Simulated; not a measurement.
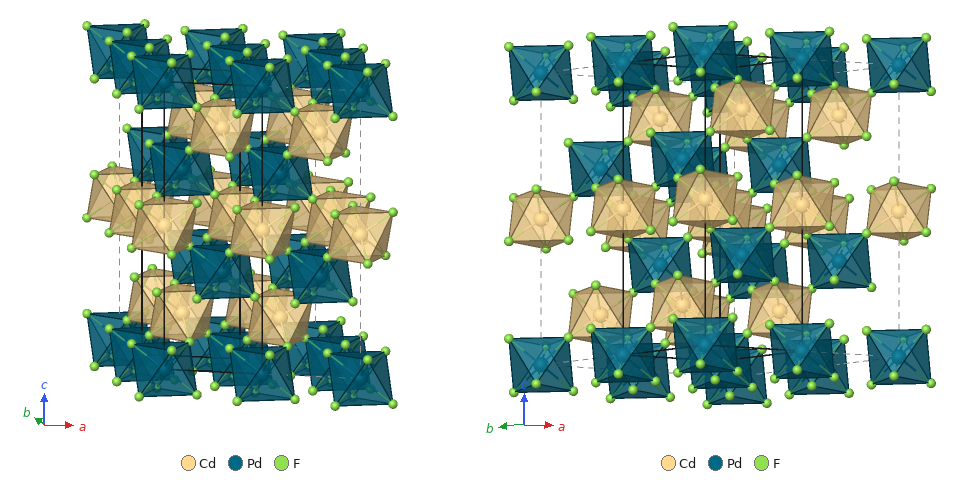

Polyhedra are drawn about Cd and Pd (bonds: Cd–F below 2.3 Å and F–Pd below 2.3 Å); other atoms are plain spheres. Two views of the same piece.

CdPdF₆ (space group R-3, No. 148): a calculation's input that goes back to an entry of the Crystallography Open Database (an earlier step may have relaxed or displaced it).

Sharing among the drawn polyhedra:

```csv
site,polyhedron,corner-sharing neighbours,edge-sharing,face-sharing,bond (Å)
Cd,CdF6 octahedron,6,0,0,2.08
Pd,PdF6 octahedron,6,0,0,2.07
```

They form a three-dimensional framework of corner-sharing octahedra.

The PBEsol single point behind this (16 atoms in its input) took 1.4 s (wall time) on 4 threads (processor not recorded). The program was a development build.
